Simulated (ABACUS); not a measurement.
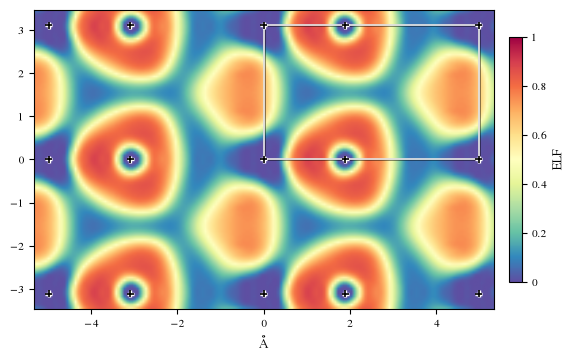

The electron localisation function on a plane through atoms (crosses mark nuclei in the plane).

Theory: Kohn-Sham DFT of a periodic cell, PBEsol, PseudoDojo NC SR 0.4.1 PBEsol standard in ABACUS 3.10.1.

Candidates:
A. AlN, a = 3.11 Å, b = 3.11 Å, c = 4.98 Å, α = 90.00°, β = 90.00°, γ = 120.00°. Space group P6₃mc.
B. NbB$_{2}$, a = 3.09 Å, b = 3.09 Å, c = 3.31 Å, α = 90.00°, β = 90.00°, γ = 120.00°. Space group P6/mmm.

Question: Which system is this?

Answer: Candidate A: AlN on the (11̄0) plane of the conventional cell, which holds Al and N. Al–N (1.89 Å): the ELF peaks at about 0.90 between the atoms (a shared but strongly polarised pair).

Run times: of two timed runs behind this (PBEsol single point), the shorter needed 11 s of wall time and the longer 14 s, on 4 MPI ranks of AMD EPYC 7R43 (Zen 3) or Intel Xeon 6975P-C (Granite Rapids). Shared hosts.
